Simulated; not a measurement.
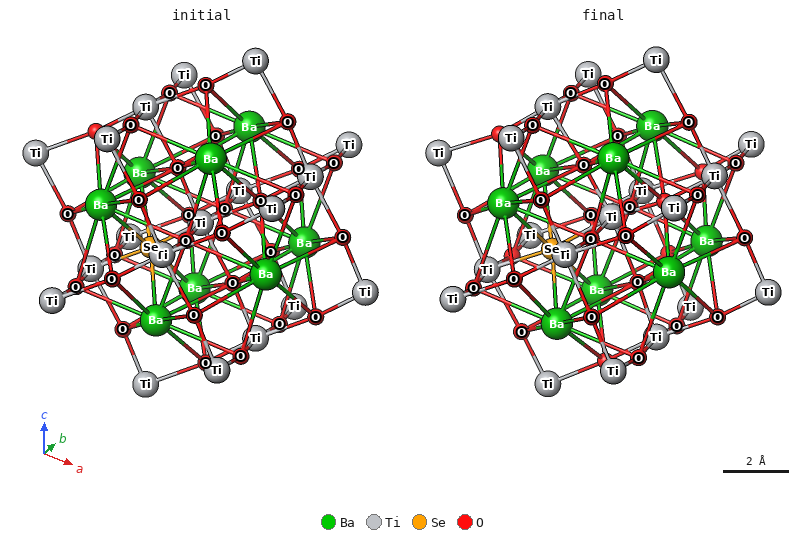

The structure of a defect cell of composition Ba₆Ti₆SeO₁₇ before (left) and after (right) a relaxation, at one scale.

Style: ball-and-stick. Shown: the atoms within 5.8 Å of the atom that moves most (axes of the conventional cell (2 times the calculation's cell) (origin shifted)), slightly off an axis. Lengths and directions refer to the drawn axes.

Method: DFT PBEsol, scalar-relativistic, plane waves, PAW.

Input file:
```yaml
crystal:
  lattice:
    - [3.9499157002, 0.0, -5.6773130363]
    - [-3.9499157002, 0.0, -5.6773130363]
    - [0.0, 8.4853545153, -2.8386565182]
  atoms:
    - { symbol: Ba, position: [0.331517391, 0.331517391, 0.6666666667] }
    - { symbol: Ba, position: [0.1648507243, 0.1648507243, 0.3333333333] }
    - { symbol: Ba, position: [0.9981840577, 0.9981840577, 1.0] }
    - { symbol: Ba, position: [0.831517391, 0.831517391, 0.6666666667] }
    - { symbol: Ba, position: [0.6648507243, 0.6648507243, 0.3333333333] }
    - { symbol: Ba, position: [0.4981840577, 0.4981840577, 0.0] }
    - { symbol: Ti, position: [0.8250937915, 0.3250937915, 0.6666666667] }
    - { symbol: Ti, position: [0.6584271249, 0.1584271249, 0.3333333333] }
    - { symbol: Ti, position: [0.4917604582, 0.9917604582, 1.0] }
    - { symbol: Ti, position: [0.3250937915, 0.8250937915, 0.6666666667] }
    - { symbol: Ti, position: [0.1584271249, 0.6584271249, 0.3333333333] }
    - { symbol: Ti, position: [0.9917604582, 0.4917604582, 1.0] }
    - { symbol: Se, position: [0.6744531072, 0.1744531072, 0.8303859628] }
    - { symbol: O, position: [0.5077864405, 0.0077864405, 0.4970526295] }
    - { symbol: O, position: [0.3411197739, 0.8411197739, 0.1637192962] }
    - { symbol: O, position: [0.1744531072, 0.6744531072, 0.8303859628] }
    - { symbol: O, position: [0.0077864405, 0.5077864405, 0.4970526295] }
    - { symbol: O, position: [0.8411197739, 0.3411197739, 0.1637192962] }
    - { symbol: O, position: [0.7563127553, 0.2563127553, 0.5029473705] }
    - { symbol: O, position: [0.5896460886, 0.0896460886, 0.1696140372] }
    - { symbol: O, position: [0.4229794219, 0.9229794219, 0.8362807038] }
    - { symbol: O, position: [0.2563127553, 0.7563127553, 0.5029473705] }
    - { symbol: O, position: [0.0896460886, 0.5896460886, 0.1696140372] }
    - { symbol: O, position: [0.9229794219, 0.4229794219, 0.8362807038] }
    - { symbol: O, position: [0.5893396217, 0.5893396217, 0.6666666667] }
    - { symbol: O, position: [0.422672955, 0.422672955, 0.3333333333] }
    - { symbol: O, position: [0.2560062883, 0.2560062883, 1.0] }
    - { symbol: O, position: [0.0893396217, 0.0893396217, 0.6666666667] }
    - { symbol: O, position: [0.922672955, 0.922672955, 0.3333333333] }
    - { symbol: O, position: [0.7560062883, 0.7560062883, 1.0] }
  host:
    lattice:
      - [3.9499157002, 0.0, 0.0]
      - [0.0, 2.8284515051, 2.8386565182]
      - [0.0, -2.8284515051, 2.8386565182]
    atoms:
      - { symbol: Ba, position: [0.0, 0.0036318847, 0.0036318847] }
      - { symbol: Ti, position: [0.5, 0.5164790836, 0.5164790836] }
      - { symbol: O, position: [0.5, 0.9814797485, 0.49032186] }
      - { symbol: O, position: [0.5, 0.49032186, 0.9814797485] }
      - { symbol: O, position: [0.0, 0.4879874233, 0.4879874233] }
basis:
  ecutwfc: 420
  xc_grid: 2
kpoints:
  mp_grid: { grid: [2, 2, 2], shift: [0.5, 0.5, 0.5] }
hamiltonian:
  xc: pbesol
scf:
  occupations: { method: gaussian, width: 0.02 }
output:
  forces: true
  stress: false
  eigenvalues: true
  charged_corrections: { defect_position: [0.67445311, 0.17445311, 0.83038596] }
  write_density: true
  write_potential: true
  elf: true
  volumetric_format: npy
relax:
  adjacent_minimum: "off"
  f_tol: 0.03
  max_steps: 40
```

Command:
```bash
dft run input.yaml --threads 8 --pin off --max-ram 16384MiB --backend cpu --events-out ev --progress --plain --runs-dir out
```

> What changed between the two?

After 7 accepted moves (8 points after the start) the energy has fallen by 3.830 eV per cell of the calculation. Largest force component: 12 eV/Å at the start, 0.0072 eV/Å at the end. The line search rejected the trial step at point 4 of the run, counted from 0. The atom that moves furthest is Ti7 (0.37 Å roughly along [2 0 3]). Largest moves by element: Ti 0.37 Å, O 0.17 Å, Ba 0.12 Å, Se 0.06 Å. The cell doesn't change. Among the contacts that change: Ti7–Se13 1.866 → 2.281 Å, Ba3–Ti7 3.450 → 3.820 Å, Ti7–O17 2.147 → 1.845 Å, Ba2–Ti7 3.450 → 3.239 Å. Bond angles that change, for instance: O17–Ti7–O19 89.8° → 99.7°, Se13–Ti7–O24 89.8° → 80.8°, Ba3–O28–Ti7 89.9° → 96.9°. The run took 39 s on 8 threads of Arm Neoverse V2, with other jobs on the host, peak memory 1.2 GiB.

Limits of the set-up: the periodic images lie only 6.9 Å apart, so the values are limited by the cell's size.
